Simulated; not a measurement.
**ZrO2: density, localisation and related maps**

```
CELL_PARAMETERS angstrom
5.14870 0.00000 0.00000
0.00000 5.20230 0.00000
-0.84776 0.00000 5.25516
ATOMIC_POSITIONS crystal
Zr 0.27620 0.46030 0.70900
Zr 0.72380 0.96030 0.79100
Zr 0.72380 0.53970 0.29100
Zr 0.27620 0.03970 0.20900
O 0.06940 0.16850 0.84630
O 0.93060 0.66850 0.65370
O 0.93060 0.83150 0.15370
O 0.06940 0.33150 0.34630
O 0.44900 0.74410 0.97920
O 0.55100 0.24410 0.52080
O 0.55100 0.25590 0.02080
O 0.44900 0.75590 0.47920
```

Space group P2₁/c; computed pressure about −4 GPa in this cell.

Theory: Kohn-Sham DFT of a periodic cell, PBEsol with D4, built-in PAW.

Core electrons are frozen (PAW), and the valence fields are smoothed inside the atomic spheres.

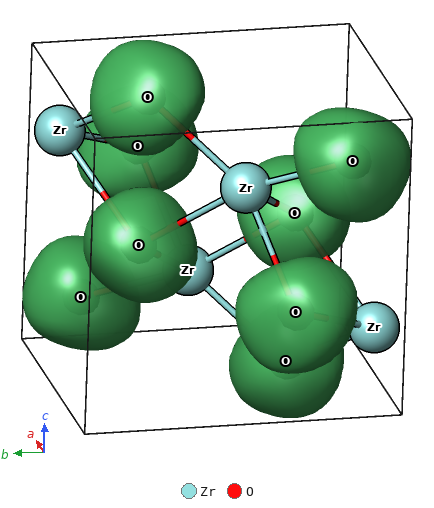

Figure 1. Isosurface of the electron localisation function at 0.6 (green), seen at an oblique angle. Only the valence region is drawn (cores and ρ < 0.01 e/Å³ removed). Sticks mark near contacts.

Describe the localisation domains.

Answer. The surface consists of eight regions wrapped around O (the valence shell of each), counted in one cell of 12 atoms. Any copies at cell faces, edges or corners count once. Profiles from the grid: Zr–O (2.05 Å): the ELF peaks at about 0.80 in the valence shell of O, 0.6 Å from its nucleus, and drops to about 0.25 between the two atoms (no shared electron pair shows on this line). Zr–O (2.15 Å): the ELF peaks at about 0.85 in the valence shell of O, 0.6 Å from its nucleus, and drops to about 0.20 between the two atoms (no localised pair shows between them).

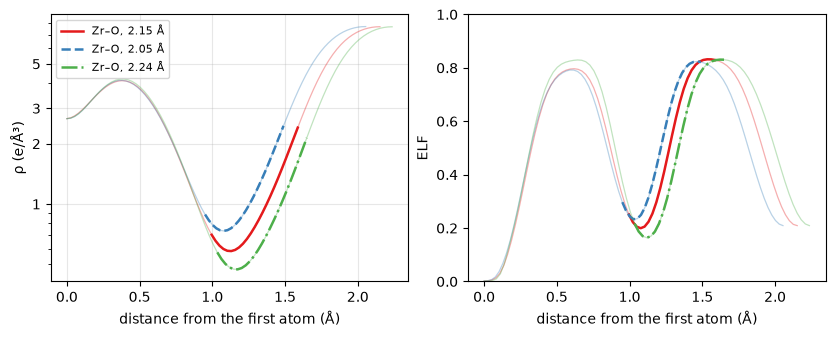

Figure 2. Valence charge density (pseudo) and electron localisation function along straight lines between neighbouring atoms. Thin, pale parts lie inside the atomic spheres.

What can be read from the curves?

Answer. Zr–O (2.15 Å): ρ is about 0.6 e/Å³ halfway; the ELF peaks at about 0.85 in the valence shell of O, 0.6 Å from its nucleus, and drops to about 0.20 between the two atoms (no localised pair shows between them).
Zr–O (2.05 Å): ρ at the midpoint is about 0.76 e/Å³; the ELF peaks at about 0.80 in the valence shell of O, 0.6 Å from its nucleus, and drops to about 0.25 between the two atoms: no localised pair shows between them.
Zr–O (2.24 Å): ρ at the midpoint is about 0.48 e/Å³; the ELF peaks at about 0.85 in the valence shell of O, 0.6 Å from its nucleus, and drops to about 0.15 between the two atoms (no localised pair shows between them).

Metal or insulator at this level of theory?

Answer. It is gapped, with a Kohn–Sham gap of 3.6 eV on the k-point mesh (the band edges may lie off the mesh, which would make the gap smaller).

The PBEsol+D4 single point behind this (12 atoms in its input) took 17 s of wall time on 2 threads of Arm Neoverse V1, with a peak memory of 0.55 GiB. Command: `dft run input.yaml --threads 2 --pin off --max-ram 5120MiB --backend cpu --events-out ev --progress --plain --runs-dir out`. The host was shared, so the time is rough. The program was a development build.
